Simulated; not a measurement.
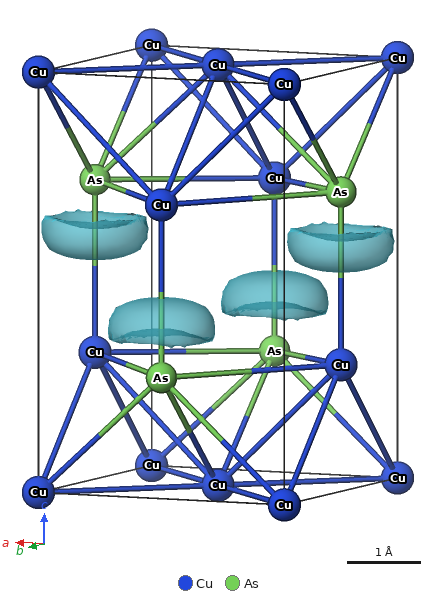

Figure 1: Cu₂As. Isosurface of the ELF at 0.65 (cyan), seen at an oblique angle. Core shells and regions of very low density are left out. Sticks mark near contacts.

Space group P4/nmm; changed on purpose from its base cell (volume × 0.97, shape and atoms relaxed); computed pressure about 4 GPa in this cell; computed without spin polarisation.

Level of theory: DFT r2SCAN, scalar-relativistic, plane waves, PAW.

Core electrons are frozen (PAW), and the valence fields are smoothed inside the atomic spheres.

Q: Identify the bonds, lone pairs and shells in this picture.

A: At this value the surface marks out two lobes of the valence shell of As pointing towards Cu (polar bonds), counted in one cell of 6 atoms. Regions shared between cells count once. Along the contacts the grid gives the following. Cu–As (2.40 Å): the ELF peaks at about 0.75 between the atoms. Cu–Cu (2.56 Å): the ELF is about 0.20 at the midpoint; no shared electron pair shows on this line.

Q: Does the calculation make it a metal, or give it a gap?

A: It has no gap at the Fermi level in this calculation.

Cost: a run of the r2SCAN fixed-volume relaxation behind this (6 atoms in its input) took 4.6 min of wall time on one thread of Arm Neoverse V1. Command: `dft run input.yaml --threads 1 --pin off --max-ram 2560MiB --backend cpu --events-out ev --progress --plain --runs-dir out`. The host was shared with other jobs. The program was a development build.
